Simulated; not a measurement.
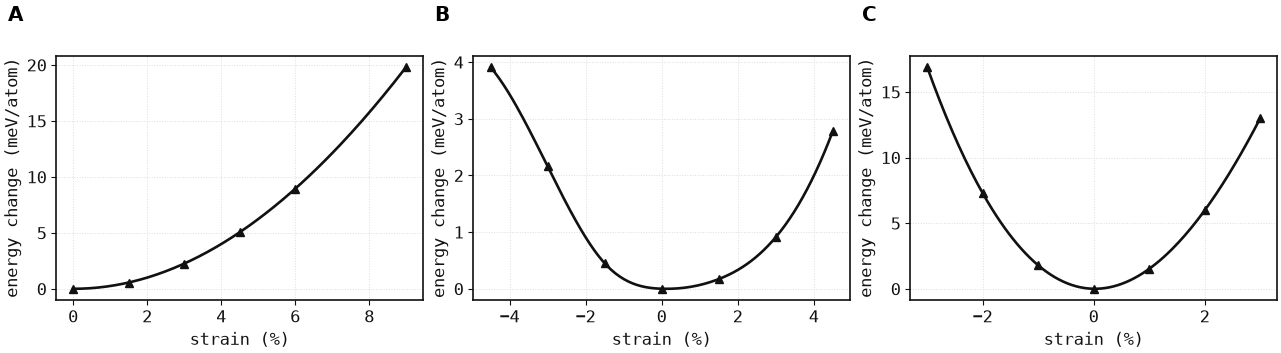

Each panel shows the energy change against strain for one of these solids: SnPt, P6_3/mmc (No. 194), 20.0 Å³/atom, strain kind uniaxial c; Sr, Im-3m (No. 229), 50.9 Å³/atom, strain kind shear ca; TiNi, Pm-3m (No. 221), 13.1 Å³/atom, strain kind uniaxial c.

Method: energy, stress and cell of a relaxed crystal along a series of strains, atoms and what the cell freedom names relaxed within the symmetry; stress is positive in compression; plane waves with PAW datasets, Γ-centred k mesh; energies extrapolated to zero smearing. Level: PBEsol, no spin polarisation.

Which panel belongs to which solid?

A is Sr (energy change from 0.00 meV/atom to 19.83 meV/atom); B is TiNi (energy change from 0.00 meV/atom to 3.91 meV/atom); C is SnPt (energy change from 0.00 meV/atom to 16.91 meV/atom).

For TiNi, limits of the calculation: given cell holds a small stress on this mesh; no spin polarisation, a magnetic state may lie lower; stress is not monotonic along the series.

Wall times with 2 to 4 atoms in the input: PBEsol single point (8 runs), 4 to 47 s each; PBEsol cell relaxation (12 runs), 65 s to 2.8 min each. They ran on one thread of Arm Neoverse V1 or Arm Neoverse V2. The times give a sense of scale, and aren't a controlled comparison. The hosts were shared with other jobs. The program was a development build.
